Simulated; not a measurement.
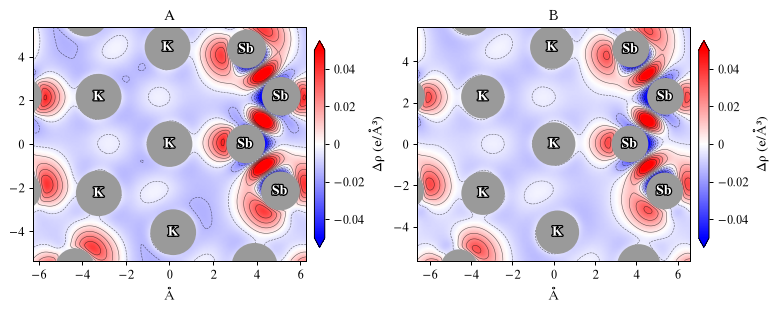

K$_{5}$Sb$_{4}$: deformation density on the (010) plane of the conventional cell at two volumes, with the same fractional coordinates and one colour scale. Grey discs cover the cores.

Space group Cm. The cell comes from a database of computed structures, not from a measurement.

Theory: DFT PBEsol, scalar-relativistic, plane waves, PAW.

**Which panel is the larger cell, by how much, and what changes?**

B is the larger cell: A has 85 % of the volume of B.
From B to A, Sb–Sb goes from 2.83 to 2.68 Å, and Δρ at its midpoint from +0.06 to +0.07 e/Å³.
The pressure is −0.9 GPa in B and 3.0 GPa in A.
Bader charges in B: K +0.73 and Sb −1.17 to −0.65 e; in A: K +0.69 and Sb −1.12 to −0.61 e.
The rearranged charge is 0.18 e an atom in B and 0.18 e in A.
The scaled cell isn't relaxed: forces reach 0.9 eV/Å.

Run times: 7.3 min (base cell) and 6.2 min (scaled cell), on 2 threads of Arm Neoverse N1 (shared host).
